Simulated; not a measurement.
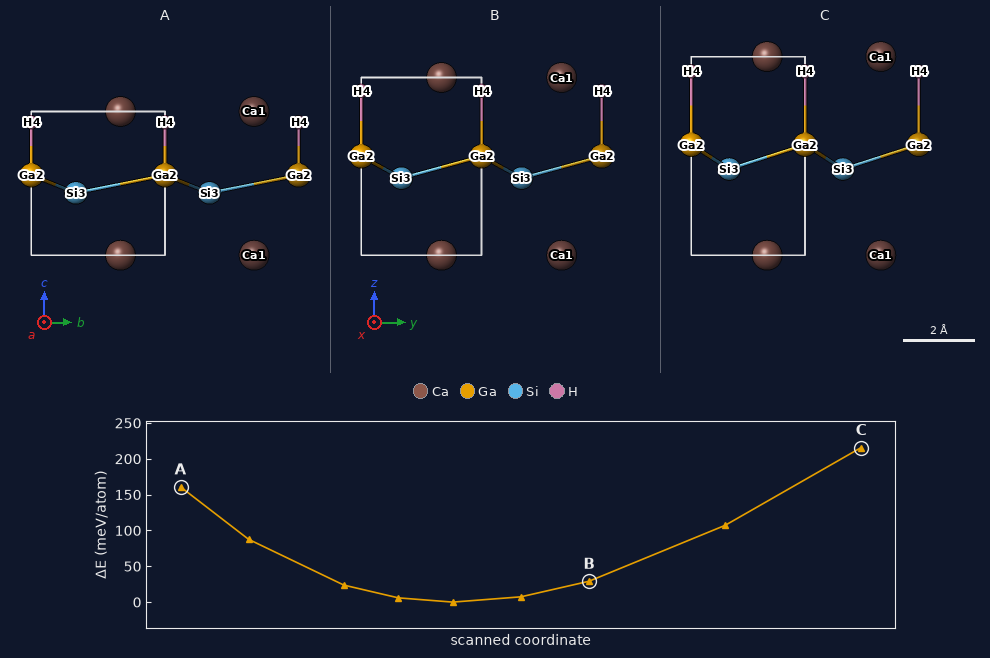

Frames of a one-coordinate scan of a crystal of CaGaSiH (P3m1). x, y and z are the Cartesian axes of the input. Style: ball-and-stick. Shown: the cell of the calculation, repeated 1 × 2 × 1 with one cell outlined, along the a axis.

All numbers below come from DFT PBEsol, scalar-relativistic, plane waves, PAW. Settings: plane-wave cutoff 420 eV; k-point mesh 12 × 12 × 8; occupations gaussian; smearing width 0.03 eV; no spin polarisation. Energies (free energies at the smearing named) are counted from the cell as listed in its source, which wasn't relaxed.

What is being scanned?

The ratio of the cell's length along z to its lengths across, counted as 1 for the reference, is changed at fixed volume (a c/a path), with the atoms kept at their fractional coordinates. In the frames the relative ratio is 0.80 (A), 1.10 (B), 1.30 (C). Of the computed points the lowest is at the relative ratio 1.00, 0.0 meV/atom. At the ends of the scan the energy is 160.8 meV/atom (0.80) and 215.8 meV/atom (1.30). The unrelaxed reference is under a pressure of −2.3 GPa. The distortion keeps the space group P3m1. At the relative ratio 1.30 the cell of the drawing goes a 4.091 → 3.749 Å, b 4.091 → 3.749 Å, c 4.763 → 5.673 Å. The band gap on the mesh, 0.15 eV in the reference, closes at 0.80, 0.92, 1.10, 1.20, 1.30.

Run times: 9 of the runs behind this (PBEsol single point; inputs of 4 atoms) took 14 to 21 s of wall time each (median 15 s), on one thread of Arm Neoverse V2. Launch command: `dft run input.yaml --threads 1 --pin off --max-ram 2560MiB --backend cpu --events-out ev --progress --plain --runs-dir out`. The hosts were shared, and the program was a development build.
